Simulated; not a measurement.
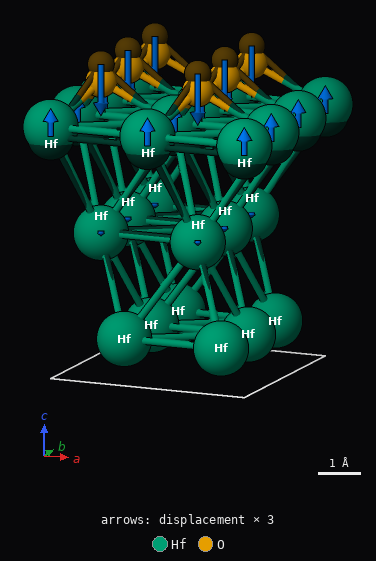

A constrained relaxation of a slab of composition Hf$_{3}$O (cut from the Fm-3m phase). The starting structure is drawn faded, the final one solid; blue arrows show the displacements, 3 times their true length.

Style: ball-and-stick. Shown: the 2 × 3 repeat of the cell, outlined in the plane, without the vacuum, slightly off an axis.

Case: O put at a hollow Hf-Hf-Hf site. The slab is the (1 1 1) face of Hf with O on it. 1 atoms are held fixed.

Computed with DFT PBEsol, scalar-relativistic, plane waves, PAW.

Input file:
```yaml
crystal:
  lattice:
    - [3.1240671824, 0.0, 0.0]
    - [-1.5620335912, 2.7055215431, 0.0]
    - [0.0, 0.0, 24.101580346]
  atoms:
    - { symbol: Hf, position: [0.6666666667, 0.3333333333, 0.352673969] }
    - { symbol: Hf, position: [0.3333333333, 0.6666666667, 0.4531250452] }
    - { symbol: Hf, position: [0.0, 0.0, 0.5535869022] }
    - { symbol: O, position: [0.3333333333, 0.6666666667, 0.6199725905] }
basis:
  ecutwfc: 420
kpoints:
  mp_grid: { grid: [9, 9, 1] }
hamiltonian:
  xc: pbesol
scf:
  occupations: { method: gaussian, width: 0.1 }
output:
  forces: true
  eigenvalues: true
relax:
  adjacent_minimum: "off"
  f_tol: 0.03
  max_steps: 70
  constraints: [{ sites: [0] }]
efield:
  axis: 3
  dipole_correction: true
```

**Describe the change and its energy.**

The atom that moves furthest is O4 (0.42 Å along the normal (−c)). Largest moves by element: O 0.42 Å, Hf 0.23 Å. The lattice vectors keep their values. Among the contacts that change: Hf3–O4 2.411 → 2.036 Å, Hf2–Hf3 3.019 → 3.248 Å, Hf1–Hf2 3.019 → 2.981 Å. Among the angles between lasting bonds that change: Hf3–O4–Hf3 80.8° → 100.2°. The energy falls by 2.400 eV per cell of the calculation in 5 accepted moves (6 points after the start). The largest force component goes from 6.9 to 0.0092 eV/Å. 1 step only repeated the SCF at the same geometry.

Limits of the set-up: the periodic images lie only 3.1 Å apart, so the values are limited by the cell's size.

The PBEsol relaxation behind this (4 atoms in its input) needed 85 s on one thread (processor not recorded). The program was a development build.
